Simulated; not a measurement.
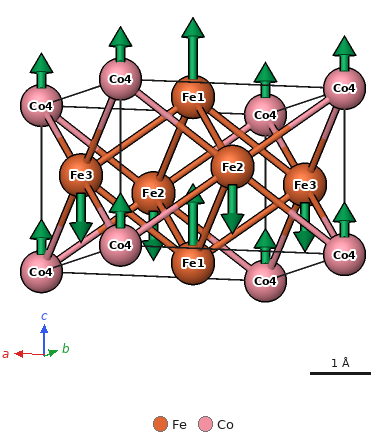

One vibrational mode of solid Fe$_{3}$Co at the zone centre. Displacements are drawn as green arrows; their common scale and sign are arbitrary. The picture is a ball-and-stick view of the cell of the calculation, seen from a free direction.

All numbers below come from DFT PBEsol, scalar-relativistic, plane waves, PAW. Set-up: plane-wave cutoff 420 eV; k-point mesh 10 × 10 × 16; occupations gaussian; smearing width 0.2 eV; collinear spin.

The frequencies depend somewhat on the k-mesh and the smearing.

Q: What mode is this, and where does it lie in the spectrum?

A: This is the A₂u mode at 286 cm⁻¹, optical level 5 of 6, counted from below, infrared-active by symmetry. The Fe (1c) and Co sublattices move against the Fe (2e) sublattice, along c; the kinetic energy is shared as Fe 87 %, Co 13 %. In this calculation the crystal has no gap, so free carriers would screen its infrared response.

Run time: the PBEsol phonon run behind this needed 9.3 min of wall time on 2 threads of Arm Neoverse V2, with a peak memory of 3.3 GiB. The host was shared with other jobs. The program was a development build.
